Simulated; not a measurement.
Here is a crystal structure:

```cif
data_structure
_symmetry_space_group_name_H-M 'P 1'
_symmetry_Int_Tables_number 1
_cell_length_a 4.0075
_cell_length_b 4.0075
_cell_length_c 4.0075
_cell_angle_alpha 90.000
_cell_angle_beta 90.000
_cell_angle_gamma 90.000
_cell_volume 64.36
loop_
_atom_site_label
_atom_site_type_symbol
_atom_site_fract_x
_atom_site_fract_y
_atom_site_fract_z
_atom_site_occupancy
Ti1 Ti 0.00000 0.00000 0.00000 1
Ti2 Ti 0.00000 0.50000 0.50000 1
Ti3 Ti 0.50000 0.00000 0.50000 1
Ti4 Ti 0.50000 0.50000 0.00000 1
```

Question: What crystal do these data define?

Answer: The element is titanium. The atoms follow space group Fm-3m (No. 225); the Bravais lattice is face-centred cubic. It belongs to the family called face-centred cubic (Cu type). The cell holds four atoms. About every Ti there are twelve Ti in a cuboctahedral arrangement at 2.83 Å. The bonds build a three-dimensional framework.

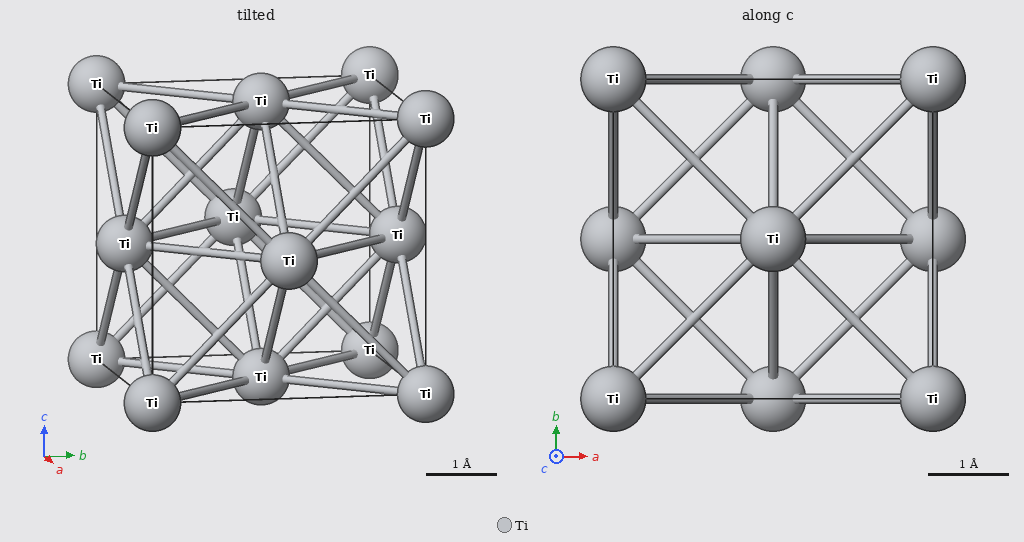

A ball-and-stick rendering, viewed slightly off an axis and along the c axis. Atoms at the boundary of the conventional unit cell (the box) are drawn once for each face, edge or corner they touch.

Starting structure: a structure as deposited in the Crystallography Open Database. The cell was then strained or its atoms displaced on purpose. The program was used for an electronic-structure calculation on it.

At this level of theory the run's own cell isn't at rest (compressed, at 10 GPa), so its distances can differ from those at equilibrium, the more so the softer the solid.

Cost: the r2SCAN single point behind this took 2.9 s on 2 threads of Intel Xeon 6975P-C (Granite Rapids), with a peak memory of 0.48 GiB. The command was `dft run input.yaml --threads 2 --pin off --max-ram 5120MiB --backend cpu --events-out ev --progress --plain --runs-dir out`. The host was shared, so the time is rough. The program was a development build.
